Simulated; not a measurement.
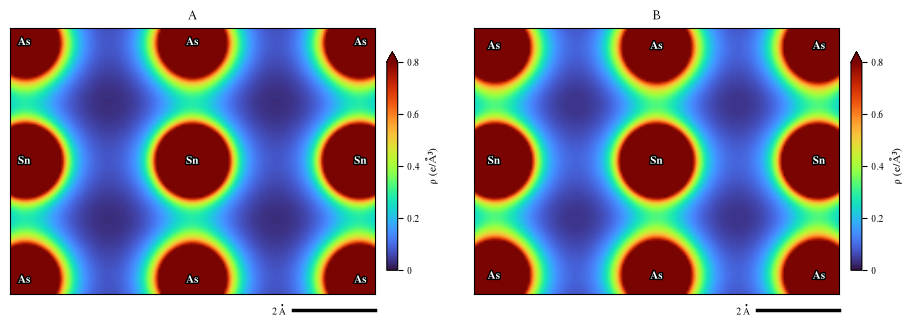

SnAs. The valence pseudo-density of two cells that differ in size, on the (101̄) plane of each (indices in the axes of the calculation cell), at one length scale and on one colour scale; one has 21.5 and the other 23.8 Å³ an atom.

Level of theory: Kohn-Sham DFT of a periodic cell, LDA, built-in PAW.

The density is the valence pseudo-density of a PAW calculation; it isn't the true density close to the nuclei.

### Which is the denser cell? Describe the effect of the change.

Panel B is the smaller cell, by 10 % in volume. From the larger cell to the smaller, Sn–As goes from 2.88 to 2.78 Å, and the density at its midpoint from 0.28 to 0.33 e/Å³; the pressure goes from −3.0 to 4.9 GPa.

Run times: of two timed runs behind this (LDA single point; inputs of 2 atoms), the shorter took 1.1 s of wall time and the longer 1.5 s, on 2 threads of AMD EPYC 7R13 (Zen 3). The hosts were shared, so the times are rough. The program was a development build.
